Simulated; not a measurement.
System: AlNi₃ (space group Fm-3m).

How it was computed, with an electronic-structure code: plane-wave DFT, collinear spins; energies at scaled volumes of the given cell, shape and fractions fixed, counted from the fit's minimum, third-order Birch-Murnaghan fit. All runs: collinear spin.

k mesh 8×8×8; occupations Fermi–Dirac; smearing width 0.05 eV; potentials built-in PAW.

Settings that differ: r2SCAN: density cutoff 2000 eV, wave cutoff 500 eV; LDA: density cutoff 1680 eV, wave cutoff 420 eV.

Describe the result: the pressure against volume, with one curve for each functional. The cases: r2SCAN; LDA.

The fitted equilibrium volumes, smallest first, are LDA 10.603, r2SCAN 10.999 Å³/atom. The fitted bulk moduli, smallest first, are r2SCAN 200.7, LDA 219.0 GPa. For r2SCAN, the pressure falls from 14.32 GPa at volume 10.34 Å³/atom to −10.23 GPa at 11.66 Å³/atom, and changes sign near 11.00 Å³/atom. For LDA, the pressure falls from 5.87 GPa at volume 10.34 Å³/atom to −16.69 GPa at 11.66 Å³/atom, and changes sign near 10.61 Å³/atom.

r2SCAN:
```
volume (Å³/atom)  pressure (GPa)
           10.34           14.32
           10.56            9.01
           10.78            4.26
           11.00            0.01
           11.22           -3.79
           11.44           -7.19
           11.66          -10.23
```

LDA:
```
volume (Å³/atom)  pressure (GPa)
           10.34            5.87
           10.56            0.94
           10.78           -3.45
           11.00           -7.36
           11.22          -10.84
           11.44          -13.94
           11.66          -16.69
```

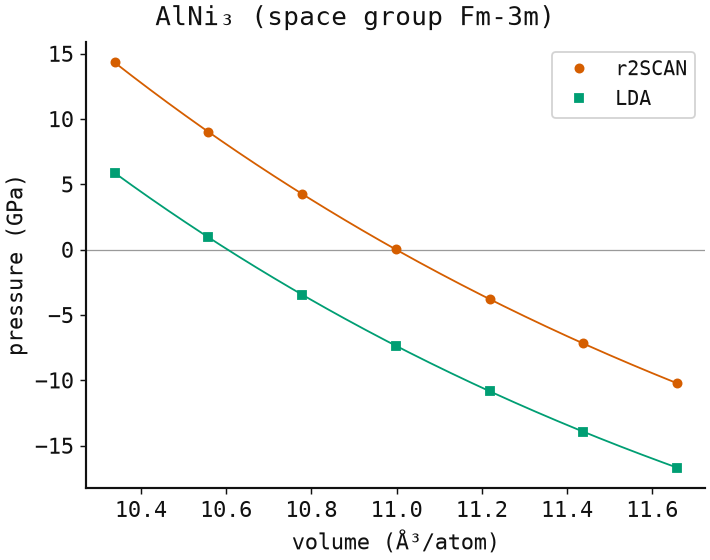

Caveats: state may lie high (r2SCAN).

Wall times with 4 atoms in the input: LDA single point (7 runs), 4.3 to 5.5 s each; r2SCAN single point (7 runs), 15 to 37 s each; LDA equation of state, 34 s; r2SCAN equation of state, 2.4 min. They ran on 2 threads of Arm Neoverse V2. The times give a sense of scale, and aren't a controlled comparison. The hosts were shared, so the times are rough. The program was a development build.
